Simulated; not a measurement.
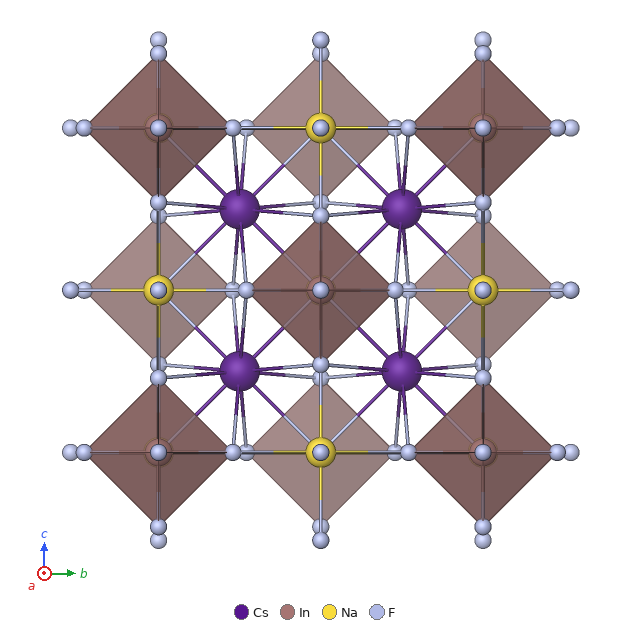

Structure drawing (polyhedral), viewed along the a axis. The wireframe shows the conventional unit cell. Some neighbours outside the box are added.

The cell is given by a = 8.90 Å, b = 8.90 Å, c = 8.90 Å, α = 90.00°, β = 90.00°, γ = 90.00°.

The composition is Cs₂NaInF₆.

### Give the crystal system and centring.

Face-centred cubic.

### Which atoms are bonded to In?

Each In has six F in an octahedral arrangement at about 2.0 Å.

### What kind of network do the bonds form?

With all bonds counted the structure is a three-dimensional framework. Leaving out the bonds to Cs and Na, what remains is separate InF6 groups.

### State the type of polyhedra and their mode of sharing.

The polyhedra are InF6 octahedra; they share no atoms with one another.

Shown is a structure as deposited in the Crystallography Open Database, scaled to 99.9 % of the listed volume, as it stood before any relaxation. It was the input of a calculation with the program.

At this level of theory the cell isn't at rest (force components up to 1.0 eV/Å), so its distances can differ from those at equilibrium, the more so the softer the solid.

Cost: the run behind this (10 atoms in its input) took 93 s of wall time on one thread (processor not recorded). The program was a development build.
